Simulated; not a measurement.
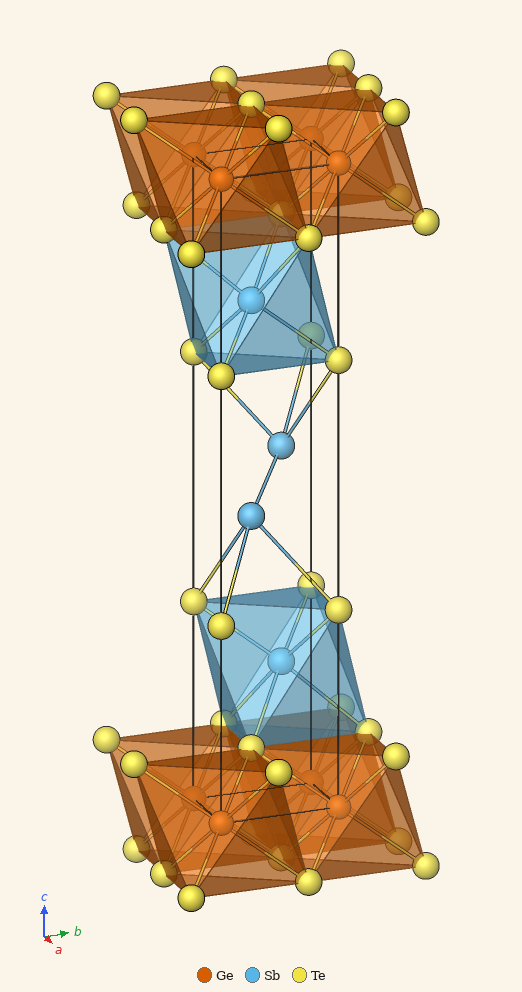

A polyhedral rendering, viewed slightly off an axis. Thin lines show the conventional unit cell, with boundary atoms drawn in all their periodic places. Some neighbours outside the box are added.

GeSb4Te4, space group P-3m1 (No. 164), a = 4.16 Å, b = 4.16 Å, c = 17.65 Å, α = 90.00°, β = 90.00°, γ = 120.00°.

Level of theory and settings: DFT PBE, scalar-relativistic, plane waves, PAW, cutoff 420 eV, Brillouin-zone sampling on a 12×12×2 mesh, Gaussian smearing of 0.03 eV, no spin polarisation.

Question: How large a gap does the method give, if there is one?

Answer: No gap: in this calculation bands cross the Fermi level.

Question: Would the cell expand or shrink if it could?

Answer: The computed pressure is 4.7 GPa (compressed: it would expand).

Origin of the cell: a structure listed in the Materials Project. The cell was then strained or its atoms displaced on purpose. It was the input of a calculation with the program.

At this level of theory the run's own cell isn't at rest (compressed, at 5 GPa), so its distances can differ from those at equilibrium, the more so the softer the solid.

Run time: the PBE single point behind this (9 atoms in its input) took 24 s of wall time on 2 threads of Arm Neoverse V2, with a peak memory of 0.95 GiB. Launch command: `dft run input.yaml --threads 2 --pin off --max-ram 5120MiB --backend cpu --events-out ev --progress --plain --runs-dir out`. The host was shared, so the time is rough. The program was a development build.
